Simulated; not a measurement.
# AgI: maximally localised Wannier functions, part 2 of 3

Aim: build maximally localised Wannier functions for AgI from several sets of trial orbitals, and check spreads and centres, and how well the models interpolate the bands. Plan: PBE, anion s p, 4×4×4; PBE, anion s p, 6×6×6; PBE, anion p, 4×4×4; PBE, metal d and anion p, 4×4×4; PBE, metal d, 4×4×4; r2SCAN, anion s p, 4×4×4; r2SCAN, metal d, 4×4×4; HSE06, anion s p, 4×4×4; HSE06, metal d, 4×4×4 (level, trial orbitals, Wannier mesh).

Plane waves, PAW; no spin-orbit coupling unless a run is so named. Earlier steps stand in the parts before.

### Step 4. PBE, anion p, 4×4×4

The COD entry's cell or inner coordinates are ideal or old and differ from later refinements, so a difference from it is no clean test against experiment.

Input file input.yaml:

```yaml
crystal:
  lattice:
    - [0.0, 3.2886328091, 3.2886328091]
    - [3.2886328091, 0.0, 3.2886328091]
    - [3.2886328091, 3.2886328091, 0.0]
  atoms:
    - { symbol: Ag, position: [0.0, 0.0, 0.0] }
    - { symbol: I, position: [0.25, 0.25, 0.25] }
kpoints:
  mp_grid: { grid: [6, 6, 6] }
  band_path:
    path:
      - [[0.0, 0.0, 0.0], [-0.5, -0.5, -4.958045319059e-34], [-0.375, -0.375, 0.25]]
      - [[-0.375, 1.927793027543e-17, 0.375], [0.0, 0.0, 0.0], [-1.280265731727e-17, -1.280265731727e-17, 0.5], [-0.5, -0.25, 0.25], [-0.5, -0.5, -4.958045319059e-34]]
    npoints: 10
hamiltonian:
  xc: pbe
scf:
  occupations: { method: fixed }
  n_extra_bands: 6
output:
  forces: false
  stress: false
  eigenvalues: true
  wannier:
    kmesh: [4, 4, 4]
    projections: [{ species: I, l: p, shell: 5 }]
    minimise: true
    write_hr: true
    conv_tol: 1.0e-08
    max_iter: 3000
  write_density: true
  write_potential: true
  elf: true
  volumetric_format: npy
```

Command:

```sh
dft run input.yaml --threads 4 --pin off --max-ram 3686MiB --backend cpu --events-out ev --progress --plain --runs-dir out
```

Output:

```text
Warning: RAYON_NUM_THREADS=4 ignored (pool sized by the plan → 4); use --threads N
scf.n_extra_bands = 6 over 18 filled bands (N_el = 36.0): the run solves 24 bands
Engine: dft, aarch64-unknown-linux-gnu
Pseudopotentials: kind: paw
Pseudopotential: Ag, paw, valence charge 19, recommended cutoff 420 eV (normal), Ag.paw
Pseudopotential: I, paw, valence charge 17, recommended cutoff 420 eV (normal), I.paw
Functional definition: PBE
  parameter kappa = 0.804
  parameter beta = 0.06672455060314922
  exchange = pbe_x(kappa = kappa, mu = beta*pi^2/3)
  correlation = pbe_c(beta = beta)
Crystal: 2 atoms, lattice volume = 71.134 Å³
Basis set: ecut = 420 eV, 1411 PW (Γ)
Bands: 24, of which v1, the nominal top of the filled ones, is band 18 counted from 1 (17 counted from 0)
Symmetry: 24 space group operations
Space group: F-43m (ITA 216), of the structure as read, at distance tolerance 4.1e-5 Å
k-points: 16 of 216 (time reversal used)
Non-local potential: Ag, projectors of the file, l = 0: 3, l = 1: 2, l = 2: 2, l = 3: 1
Non-local potential: I, projectors of the file, l = 0: 2, l = 1: 2, l = 2: 2, l = 3: 2
PAW form: soft (Blöchl's): semilocal exchange-correlation on the pseudo side does not see the compensation charge
PAW one-centre angular grid: Ag, 590 points (default); XC on 64 Gauss nodes
PAW one-centre angular grid: I, 590 points (default); XC on 64 Gauss nodes
Initial density: superposition of atomic densities (neutral atoms: chi_scale 0, normalization atom), corrected by the library's trained network
Initial wavefunctions: pseudopotential atomic-orbital guess
Functional: x = pbe(κ = 0.804, μ = 0.2195149727645171), c = pbe(β = 0.06672455060314922)
SCF iter   1: F=—  HF=-15104.003066 eV  |F-HF|=—  |Δ(HF+E_count)|=         —  Δρ=9.14e-4  dr2=1.14e-3  ethr=1.77e-3  ⟨swp⟩=5.2  Hψ=1513  notcnv=0  defer=59
preconditioner: auto → none  [insulator: Δε(μ)=1.336 eV  Ē_g=10.844 eV  n_scr=14 (ndim 8)  ℏωp=18.7 eV  f_vac=0.234  ε∞_Penn≈4.0]
SCF iter   2: F=—  HF=-15104.003017 eV  |F-HF|=—  |Δ(HF+E_count)|=   4.91e-5  Δρ=6.15e-4  dr2=2.44e-4  ethr=3.16e-6  ⟨swp⟩=3.1  Hψ=821  notcnv=0  defer=61
SCF iter   3: F=—  HF=-15104.003066 eV  |F-HF|=—  |Δ(HF+E_count)|=   4.84e-5  Δρ=2.79e-4  dr2=4.91e-5  ethr=6.77e-7  ⟨swp⟩=2.0  Hψ=664  notcnv=0  defer=62
SCF iter   4: F=—  HF=-15104.003103 eV  |F-HF|=—  |Δ(HF+E_count)|=   3.75e-5  Δρ=9.60e-5  dr2=4.04e-6  ethr=1.36e-7  ⟨swp⟩=2.0  Hψ=514  notcnv=0  defer=61
iter 5 did not close the SCF: its close was put off for the readings that it lacked (scf_convergence_deferred on its scf_iter line)
SCF iter   5: F=-15104.003117 eV  HF=-15104.003117 eV  |F-HF|=4.85e-7  |Δ(HF+E_count)|=   1.40e-5  Δρ=1.37e-5  dr2=8.57e-8  ethr=1.12e-8  ⟨swp⟩=2.0  Hψ=528  notcnv=0  defer=62
SCF iter   6: F=-15104.003118 eV  HF=-15104.003118 eV  |F-HF|=8.46e-9  |Δ(HF+E_count)|=   5.64e-7  Δρ=2.84e-6  dr2=4.80e-9  ethr=2.38e-10  ⟨swp⟩=7.6  Hψ=1837  notcnv=0
SCF 1 converged in 6 iterations: F = -15104.003118 eV  dr2 = 4.80e-9
NSCF: frozen V_eff on 62 k-points
NSCF: frozen V_eff on 10 k-points
the Wannier pass solved 10 of the 64 points of its mesh, and has the states at the others by symmetry: states obtained by the crystal's operations at points that were solved too leave a residual of 3.40e-13 eV (read by the count's bands and the next), within 6.67e-6 eV
SCF converged after 6 iterations
Free energy (F): -15104.003118 eV
Harris-Foulkes:  -15104.003118 eV  (|F-HF|=8.46e-9)
Internal energy: -15104.003118 eV  (E = F + TS)
E sigma→0 (E₀):  -15104.003118 eV
Fermi energy:    6.255700 eV
--- Per-component energies (eV) ---
  E_band       = -794.176034
  E_kinetic    = 716.551211
  E_local      = -5592.638579  (includes V_loc(G=0)·N_el)
  E_nonlocal   = -7.995590
  E_hartree    = 2641.819709
  E_xc         = -311.293735
  E_vxc        = -361.242208  (∫ρ·V_xc dr)
  E_paw        = -8721.119688  (= ΣΔE_a)
  E_vpaw       = -832.495615  (= ΣTr[D̂ρ^β])
  E_aug_tail   = 0.000277  (compensation charges beyond the density's cutoff)
  E_ewald      = -3829.326723
  E_smearing   = -0.000000  (= −TS)
  E_closure    = 0.000000  (closes the sum)
  Σ components = -15104.003118   (vs F -15104.003118, Δ=0.00e0)
--- Band table (eV; the first three rows and the last of 16) ---
  k-point 0: bands = ["-84.1479", "-47.6652", "-47.6652", "-47.6652", "-38.4335", "-38.4335", "-38.4335", "-38.4309", "-38.4309", "-6.3471", "2.2597", "2.2597", "2.2597", "3.3472", "3.3472", "6.2557", "6.2557", "6.2557", "7.5964", "12.0876", "12.0876", "12.0876", "15.1323", "16.3621"]
  k-point 1: bands = ["-84.1479", "-47.6652", "-47.6652", "-47.6652", "-38.4336", "-38.4335", "-38.4335", "-38.4309", "-38.4309", "-6.2843", "2.2309", "2.3031", "2.3031", "3.3429", "3.3429", "5.2832", "6.0834", "6.0834", "8.4569", "11.8127", "12.3518", "12.3518", "15.6066", "15.6066"]
  k-point 2: bands = ["-84.1479", "-47.6653", "-47.6652", "-47.6652", "-38.4337", "-38.4335", "-38.4335", "-38.4308", "-38.4308", "-6.1536", "2.2538", "2.3857", "2.3857", "3.3548", "3.3548", "4.0661", "5.7518", "5.7518", "9.0062", "12.5128", "12.5853", "12.5853", "15.4104", "15.9282"]
  k-point 15: bands = ["-84.1479", "-47.6653", "-47.6653", "-47.6653", "-38.4338", "-38.4336", "-38.4335", "-38.4308", "-38.4308", "-5.9991", "2.2011", "2.6323", "2.7332", "3.3410", "3.5755", "3.5914", "4.3627", "4.7035", "10.6776", "10.8961", "13.5391", "13.7255", "16.0275", "17.7892"]
Wannier search: line search 1 of at most 3000: gauge-dependent spread (as the search counts it) 0.6247213 Å², largest recent change 1.3e-2 Å² and fall left 1.9e-5 Å² against conv_tol 1.0e-8 Å², 0 stops escaped
```

Run time: 2.7 s. Hardware: 4 threads of Arm Neoverse V1, shared host; peak memory 0.36 GiB.

wannier.win, as written (k points left out):

```
! dft wannier90 interface
! projections by site (counted from 0) and shell: 1 5P
! states of the run's bands (counted from 1): combinations of 11-18
! their least projectability: 0.8230
num_bands = 3
num_wann  = 3
num_iter  = 2000
conv_tol = 1e-8
conv_window = 5
guiding_centres = true
write_hr = true

begin unit_cell_cart
Ang
  0.0  3.2886328091  3.2886328091
  3.2886328091  0.0  3.2886328091
  3.2886328091  3.2886328091  0.0
end unit_cell_cart

begin atoms_frac
Ag  0.0  0.0  0.0
I  0.25  0.25  0.25
end atoms_frac

mp_grid = 4 4 4
```

wannier.win names the bands that the functions span: combinations of 11-18 (counted from 1; 18 are filled). Combinations are drawn from entangled bands, so such a model needn't follow any one band.

The head of wannier.spreads.toml:

```toml
omega_i_ang2 = 11.654004710288298
omega_d_ang2 = 0.044441486987461046
omega_od_ang2 = 0.32355195515104346
omega_total_ang2 = 12.021998152426802
least_projectability = 0.8229793645113962
b_vectors_match_mmn = true
n_iter = 25
converged = true
rejected_fitted_steps = 0
```

The functions (centres in Å, on-site energies from the top of the filled bands):

| n | x | y | z | spread (Å²) | on-site (eV) | nearest atoms | distance (Å) |
| --- | --- | --- | --- | --- | --- | --- | --- |
| 1 | 1.447 | 1.539 | 1.539 | 4.007 | -2.056 | I2 | 0.25 |
| 2 | 1.749 | 1.841 | 1.539 | 4.007 | -2.056 | I2 | 0.25 |
| 3 | 1.749 | 1.539 | 1.841 | 4.007 | -2.056 | I2 | 0.25 |

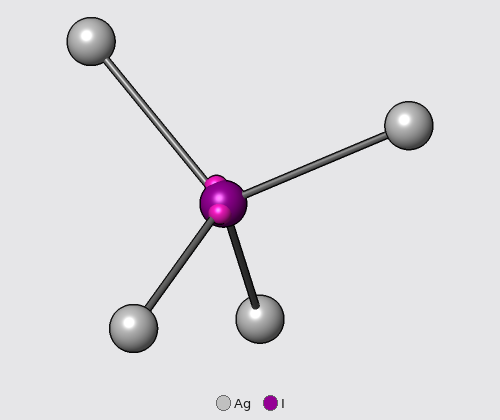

The centres of one cell as small magenta balls, with the atoms within 3.1 Å of them; no cell is drawn.

The largest hoppings ⟨m, 0|H|n, R⟩, one of each Hermitian pair (signs follow the phases of the functions):

| m | n | R | distance (Å) | t (eV) |
| --- | --- | --- | --- | --- |
| 1 | 1 | 1 0 0 | 4.65 | 0.487 |
| 2 | 2 | 1 0 -1 | 4.65 | 0.487 |
| 3 | 3 | 1 -1 0 | 4.65 | 0.487 |
| 2 | 1 | 0 0 1 | 4.22 | 0.415 |
| 3 | 2 | 0 1 -1 | 4.22 | 0.415 |
| 3 | 1 | 0 1 0 | 4.22 | -0.415 |
| 3 | 3 | 0 1 -1 | 4.65 | 0.258 |
| 2 | 2 | 0 0 1 | 4.65 | 0.258 |
| 3 | 3 | 0 1 0 | 4.65 | 0.258 |
| 1 | 1 | 0 1 0 | 4.65 | 0.258 |
| 1 | 1 | 0 0 1 | 4.65 | 0.258 |
| 2 | 2 | 0 1 -1 | 4.65 | 0.258 |
| 1 | 2 | 1 0 -1 | 4.45 | -0.220 |
| 2 | 3 | 1 -1 0 | 4.45 | -0.220 |

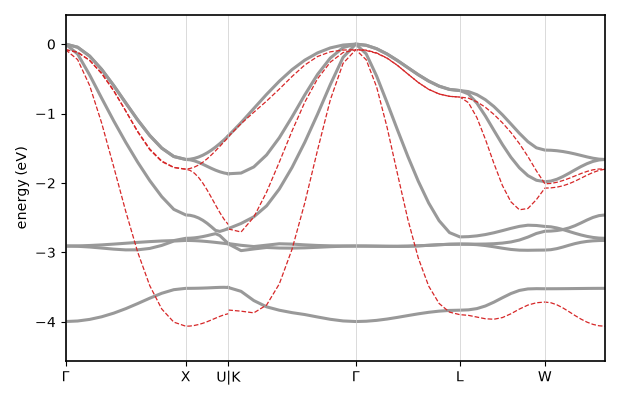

Computed bands near the gap (grey) and the bands interpolated from the model (red, dashed), from the top of the filled bands. Only the window of the computed bands is shown.

Along the path each interpolated band stays within 0.66, 0.59, 0.21 eV of the nearest computed level, from the lowest band up.

### Step 5. PBE, metal d and anion p, 4×4×4

input.yaml, as its differences from that of step 4:

```diff
@@ -26,3 +26,3 @@
     kmesh: [4, 4, 4]
-    projections: [{ species: I, l: p, shell: 5 }]
+    projections: [{ species: Ag, l: d, shell: 4 }, { species: I, l: p, shell: 5 }]
     minimise: true
@@ -31,5 +31 @@
     max_iter: 3000
-  write_density: true
-  write_potential: true
-  elf: true
-  volumetric_format: npy
```

Command:

```sh
dft run input.yaml --threads 4 --pin off --max-ram 3686MiB --backend cpu --events-out ev --progress --plain --runs-dir out
```

Output:

```text
Warning: RAYON_NUM_THREADS=4 ignored (pool sized by the plan → 4); use --threads N
scf.n_extra_bands = 6 over 18 filled bands (N_el = 36.0): the run solves 24 bands
[... 9 set-up lines as earlier in the session ...]
Crystal: 2 atoms, lattice volume = 71.134 Å³
Basis set: ecut = 420 eV, 1411 PW (Γ)
Bands: 24, of which v1, the nominal top of the filled ones, is band 18 counted from 1 (17 counted from 0)
[... 2 set-up lines as earlier in the session ...]
k-points: 16 of 216 (time reversal used)
[... 8 set-up lines as earlier in the session ...]
SCF iter   1: F=—  HF=-15104.003066 eV  |F-HF|=—  |Δ(HF+E_count)|=         —  Δρ=9.14e-4  dr2=1.14e-3  ethr=1.77e-3  ⟨swp⟩=5.2  Hψ=1513  notcnv=0  defer=59
preconditioner: auto → none  [insulator: Δε(μ)=1.336 eV  Ē_g=10.844 eV  n_scr=14 (ndim 8)  ℏωp=18.7 eV  f_vac=0.234  ε∞_Penn≈4.0]
SCF iter   2: F=—  HF=-15104.003017 eV  |F-HF|=—  |Δ(HF+E_count)|=   4.91e-5  Δρ=6.15e-4  dr2=2.44e-4  ethr=3.16e-6  ⟨swp⟩=3.1  Hψ=821  notcnv=0  defer=61
SCF iter   3: F=—  HF=-15104.003066 eV  |F-HF|=—  |Δ(HF+E_count)|=   4.84e-5  Δρ=2.79e-4  dr2=4.91e-5  ethr=6.77e-7  ⟨swp⟩=2.0  Hψ=664  notcnv=0  defer=62
SCF iter   4: F=—  HF=-15104.003103 eV  |F-HF|=—  |Δ(HF+E_count)|=   3.75e-5  Δρ=9.60e-5  dr2=4.04e-6  ethr=1.36e-7  ⟨swp⟩=2.0  Hψ=514  notcnv=0  defer=61
iter 5 did not close the SCF: its close was put off for the readings that it lacked (scf_convergence_deferred on its scf_iter line)
SCF iter   5: F=-15104.003117 eV  HF=-15104.003117 eV  |F-HF|=4.85e-7  |Δ(HF+E_count)|=   1.40e-5  Δρ=1.37e-5  dr2=8.57e-8  ethr=1.12e-8  ⟨swp⟩=2.0  Hψ=528  notcnv=0  defer=62
SCF iter   6: F=-15104.003118 eV  HF=-15104.003118 eV  |F-HF|=8.46e-9  |Δ(HF+E_count)|=   5.64e-7  Δρ=2.84e-6  dr2=4.80e-9  ethr=2.38e-10  ⟨swp⟩=7.6  Hψ=1837  notcnv=0
SCF 1 converged in 6 iterations: F = -15104.003118 eV  dr2 = 4.80e-9
NSCF: frozen V_eff on 62 k-points
NSCF: frozen V_eff on 10 k-points
the Wannier pass solved 10 of the 64 points of its mesh, and has the states at the others by symmetry: states obtained by the crystal's operations at points that were solved too leave a residual of 3.40e-13 eV (read by the count's bands and the next), within 6.67e-6 eV
SCF converged after 6 iterations
Free energy (F): -15104.003118 eV
Harris-Foulkes:  -15104.003118 eV  (|F-HF|=8.46e-9)
Internal energy: -15104.003118 eV  (E = F + TS)
E sigma→0 (E₀):  -15104.003118 eV
Fermi energy:    6.255700 eV
--- Per-component energies (eV) ---
  E_band       = -794.176034
  E_kinetic    = 716.551211
  E_local      = -5592.638579  (includes V_loc(G=0)·N_el)
  E_nonlocal   = -7.995590
  E_hartree    = 2641.819709
  E_xc         = -311.293735
  E_vxc        = -361.242208  (∫ρ·V_xc dr)
  E_paw        = -8721.119688  (= ΣΔE_a)
  E_vpaw       = -832.495615  (= ΣTr[D̂ρ^β])
  E_aug_tail   = 0.000277  (compensation charges beyond the density's cutoff)
  E_ewald      = -3829.326723
  E_smearing   = -0.000000  (= −TS)
  E_closure    = 0.000000  (closes the sum)
  Σ components = -15104.003118   (vs F -15104.003118, Δ=0.00e0)
--- Band table (eV; the first three rows and the last of 16) ---
  k-point 0: bands = ["-84.1479", "-47.6652", "-47.6652", "-47.6652", "-38.4335", "-38.4335", "-38.4335", "-38.4309", "-38.4309", "-6.3471", "2.2597", "2.2597", "2.2597", "3.3472", "3.3472", "6.2557", "6.2557", "6.2557", "7.5964", "12.0876", "12.0876", "12.0876", "15.1323", "16.3621"]
  k-point 1: bands = ["-84.1479", "-47.6652", "-47.6652", "-47.6652", "-38.4336", "-38.4335", "-38.4335", "-38.4309", "-38.4309", "-6.2843", "2.2309", "2.3031", "2.3031", "3.3429", "3.3429", "5.2832", "6.0834", "6.0834", "8.4569", "11.8127", "12.3518", "12.3518", "15.6066", "15.6066"]
  k-point 2: bands = ["-84.1479", "-47.6653", "-47.6652", "-47.6652", "-38.4337", "-38.4335", "-38.4335", "-38.4308", "-38.4308", "-6.1536", "2.2538", "2.3857", "2.3857", "3.3548", "3.3548", "4.0661", "5.7518", "5.7518", "9.0062", "12.5128", "12.5853", "12.5853", "15.4104", "15.9282"]
  k-point 15: bands = ["-84.1479", "-47.6653", "-47.6653", "-47.6653", "-38.4338", "-38.4336", "-38.4335", "-38.4308", "-38.4308", "-5.9991", "2.2011", "2.6323", "2.7332", "3.3410", "3.5755", "3.5914", "4.3627", "4.7035", "10.6776", "10.8961", "13.5391", "13.7255", "16.0275", "17.7892"]
Wannier search: line search 1 of at most 3000: gauge-dependent spread (as the search counts it) 0.5206300 Å², largest recent change 5.9e-2 Å² and fall left 2.9e-5 Å² against conv_tol 1.0e-8 Å², 0 stops escaped
```

Run time: 2.8 s. Hardware: 4 threads of Arm Neoverse V1, shared host; peak memory 0.35 GiB.

wannier.win names the bands that the functions span: 11-18 (counted from 1; 18 are filled).

The head of wannier.spreads.toml:

```toml
omega_i_ang2 = 10.378538521234105
omega_d_ang2 = 0.007973311326333523
omega_od_ang2 = 0.38912166759607913
omega_total_ang2 = 10.775633500156518
least_projectability = 0.8874366718332429
b_vectors_match_mmn = true
n_iter = 72
converged = true
rejected_fitted_steps = 0
```

The functions (centres in Å, on-site energies from the top of the filled bands):

| n | x | y | z | spread (Å²) | on-site (eV) | nearest atoms | distance (Å) |
| --- | --- | --- | --- | --- | --- | --- | --- |
| 1 | -0.009 | -0.007 | 0.025 | 0.765 | -2.823 | Ag1 | 0.03 |
| 2 | 0.020 | -0.014 | -0.012 | 0.771 | -2.807 | Ag1 | 0.03 |
| 3 | -0.026 | -0.004 | 0.008 | 0.767 | -2.818 | Ag1 | 0.03 |
| 4 | -0.005 | 0.027 | -0.003 | 0.764 | -2.826 | Ag1 | 0.03 |
| 5 | 0.020 | -0.002 | -0.018 | 0.780 | -2.781 | Ag1 | 0.03 |
| 6 | 1.705 | 1.705 | 1.528 | 2.309 | -2.559 | I2 | 0.14 |
| 7 | 1.528 | 1.705 | 1.705 | 2.309 | -2.559 | I2 | 0.14 |
| 8 | 1.705 | 1.528 | 1.705 | 2.309 | -2.559 | I2 | 0.14 |

The largest hoppings ⟨m, 0|H|n, R⟩, one of each Hermitian pair (moduli):

| m | n | R | distance (Å) | |t| (eV) |
| --- | --- | --- | --- | --- |
| 6 | 5 | 0 0 1 | 2.73 | 0.790 |
| 8 | 2 | 0 1 0 | 2.72 | 0.617 |
| 7 | 3 | 1 0 0 | 2.73 | 0.566 |
| 8 | 3 | 0 1 0 | 2.70 | 0.449 |
| 7 | 1 | 1 0 0 | 2.73 | 0.444 |
| 7 | 4 | 1 0 0 | 2.73 | 0.438 |
| 1 | 7 | 0 0 0 | 2.85 | 0.414 |
| 2 | 8 | 0 0 0 | 2.86 | 0.405 |
| 4 | 7 | 0 0 0 | 2.84 | 0.387 |
| 1 | 8 | 0 0 0 | 2.85 | 0.379 |
| 2 | 6 | 0 0 0 | 2.86 | 0.361 |
| 8 | 2 | 1 0 0 | 2.89 | 0.347 |
| 6 | 5 | 1 0 0 | 2.89 | 0.342 |
| 4 | 6 | 0 0 0 | 2.84 | 0.341 |

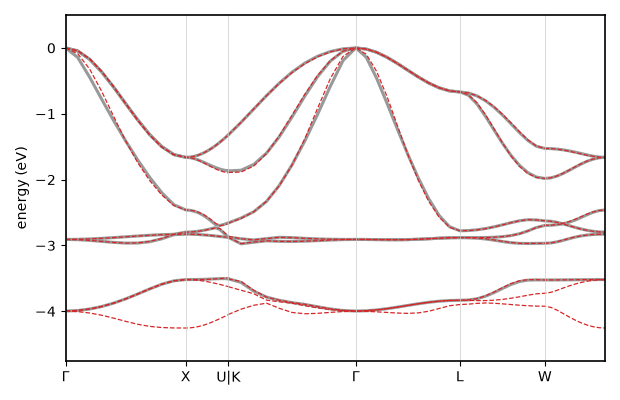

Computed bands near the gap (grey) and the bands interpolated from the model (red, dashed), from the top of the filled bands. Only the window of the computed bands is shown.

Along the path each interpolated band stays within 0.01, 0.01, 0.01, 0.01, 0.02, 0.12, 0.03, 0.01 eV of the nearest computed level, from the lowest band up.

(Continued in part 3 of 3.)
